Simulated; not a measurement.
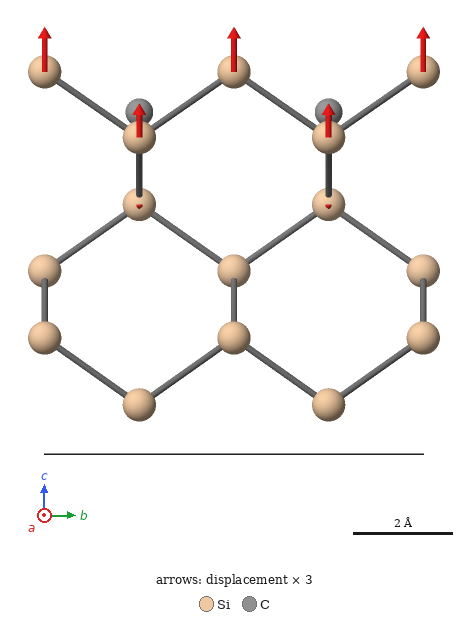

This is a constrained relaxation of a slab of composition Si₆C (cut from the Fd-3m phase). The starting structure is drawn; red arrows show the displacements, 3 times their true length.

The picture is a ball-and-stick view of the 2 × 2 repeat of the cell, outlined in the plane, without the vacuum, seen along the a axis.

Case: C put at a hollow Si-Si site. The slab is the (1 0 0) face of Si with C on it. 3 atoms are held fixed.

The calculation used an electronic-structure code, DFT PBEsol, scalar-relativistic, plane waves, PAW.

Input
```yaml
crystal:
  lattice:
    - [3.8417168285, 0.0, 0.0]
    - [0.0, 3.8417168285, 0.0]
    - [0.0, 0.0, 25.7912600521]
  atoms:
    - { symbol: Si, position: [0.0, 0.5, 0.3295690084] }
    - { symbol: Si, position: [0.0, 0.0, 0.3822322752] }
    - { symbol: Si, position: [0.5, 0.0, 0.4348955421] }
    - { symbol: Si, position: [0.5, 0.5, 0.4872505114] }
    - { symbol: Si, position: [0.0, 0.5, 0.5400001596] }
    - { symbol: Si, position: [0.0, 0.0, 0.5916358883] }
    - { symbol: C, position: [0.5, 0.5, 0.5598421722], spin: 2.0 }
basis:
  ecutwfc: 420
kpoints:
  mp_grid: { grid: [8, 8, 1] }
hamiltonian:
  xc: pbesol
scf:
  occupations: { method: gaussian, width: 0.05 }
output:
  forces: true
  eigenvalues: true
  populations: true
  write_density: true
  write_potential: true
  elf: true
  volumetric_format: npy
magnetization:
  spin_polarized: true
relax:
  adjacent_minimum: "off"
  f_tol: 0.03
  max_steps: 70
  constraints: [{ sites: [0, 1, 2] }]
efield:
  axis: 3
  dipole_correction: true
  ramp_width: 0.04
```

Run as
```bash
dft run input.yaml --threads 1 --pin off --max-ram 2560MiB --backend cpu --events-out ev --progress --plain --runs-dir out
```

**What happened in the run?**

Si6 moves most: 0.31 Å along the normal (+c). Largest moves by element: Si 0.31 Å, C 0.02 Å. The cell stays as it was. Near-neighbour distances that change, for instance: Si4–Si5 2.354 → 2.516 Å, Si4–C7 1.872 → 1.925 Å, Si5–C7 1.988 → 1.944 Å, Si5–Si6 2.337 → 2.381 Å. Among the angles between lasting bonds that change: C7–Si5–C7 150.2° → 162.3°, Si5–C7–Si5 150.2° → 162.3°, Si4–Si5–C7 159.6° → 148.6°. The energy falls by 0.208 eV per cell of the calculation in 4 geometry steps. The largest force component left free by the constraints goes from 1.8 to 0.026 eV/Å. The program noted that the starting moments weren't kept. Cost: 2.3 min on 1 thread of AMD EPYC 9R45 96-Core Processor (Zen 5), on a shared host, peak memory 0.8 GiB.

Limits of the set-up: the periodic images lie only 3.8 Å apart, so the values are limited by the cell's size.
